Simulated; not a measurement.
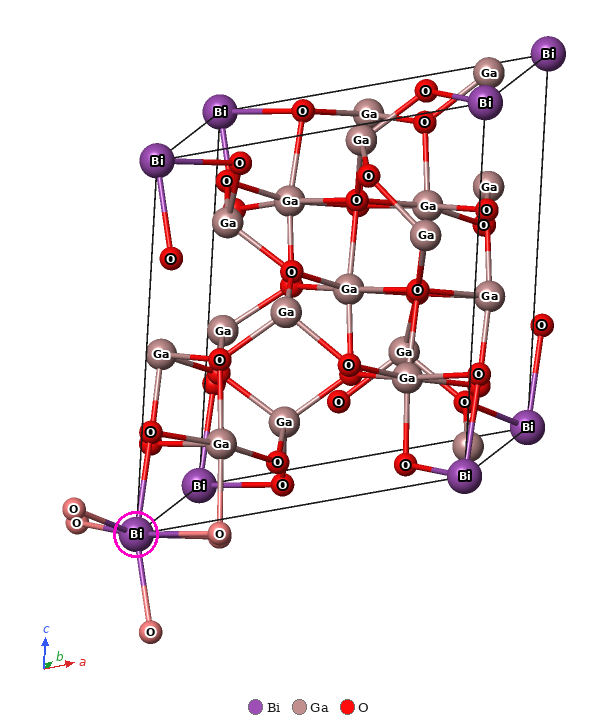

Drawn in the ball-and-stick manner and seen slightly off an axis. The edges of the simulation cell are marked. The neighbours of the ringed atom that lie outside the box are added in fainter colours.

Size of the cell: a = 7.639 Å, b = 7.757 Å, c = 8.519 Å, α = 72.52°, β = 75.43°, γ = 67.19°.

The composition is Ga15BiO24.

Question: What extended units do the bonds make?

Answer: The bonds build a three-dimensional framework.

Question: Identify the circled atom and its coordination.

Answer: It is the only bismuth atom in the cell, bonded to six O in a distorted octahedral arrangement at about 2.2 to 2.4 Å.

The initial geometry was a structure listed in the Materials Project, repeated into a supercell with a point defect put in. The atoms were relaxed in a fixed cell with DFT PBE, scalar-relativistic, plane waves, PAW.

Time and hardware: the PBE relaxation behind this (40 atoms in its input) took 73 s of wall time on 8 threads of Arm Neoverse V2, with a peak memory of 2.1 GiB. The host was shared, so the time is rough. The program was a development build.
